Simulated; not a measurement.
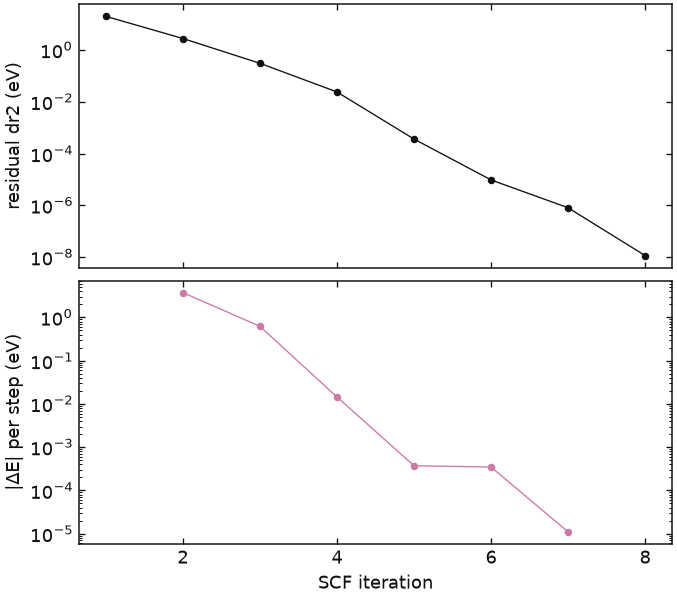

The plot shows the SCF iterations of a calculation: density residual dr2, step-to-step change of the Harris–Foulkes energy. Energy differences below 3 × 10⁻⁶ eV aren't drawn. The starting density is a sum of atomic densities corrected by a trained network.

AgBr (2 atoms in the cell), run with an electronic-structure code.

```
crystal:
  lattice:
    - [0.0, 2.9202557254, 2.9202557254]
    - [2.9202557254, 0.0, 2.9202557254]
    - [2.9202557254, 2.9202557254, 0.0]
  atoms:
    - { symbol: Ag, position: [0.5, 0.5, 0.5] }
    - { symbol: Br, position: [0.0, 0.0, 0.0] }
basis:
  ecutwfc: 420
  ecutrho_ratio: 4
kpoints:
  mp_grid: { grid: [10, 10, 10] }
hamiltonian:
  xc: pbe
scf:
  occupations: { method: fermi_dirac, width: 5.0 }
  max_iter: 50
output:
  forces: true
  stress: true
```

Launched with:
```bash
dft run input.yaml --threads 2 --pin off --max-ram 2662MiB --backend cpu --events-out ev --progress --plain --runs-dir out
```

### Was self-consistency reached?

It converged, after 8 iterations. The residual falls at every step.

### What is the residual at the start and at the end?

It starts near 20 and ends near 10⁻⁸ eV.

### Is anything amiss with this input?

The input holds a fault (a smearing of electronvolts). The SCF closed all the same, which doesn't make the results meaningful for the real system.
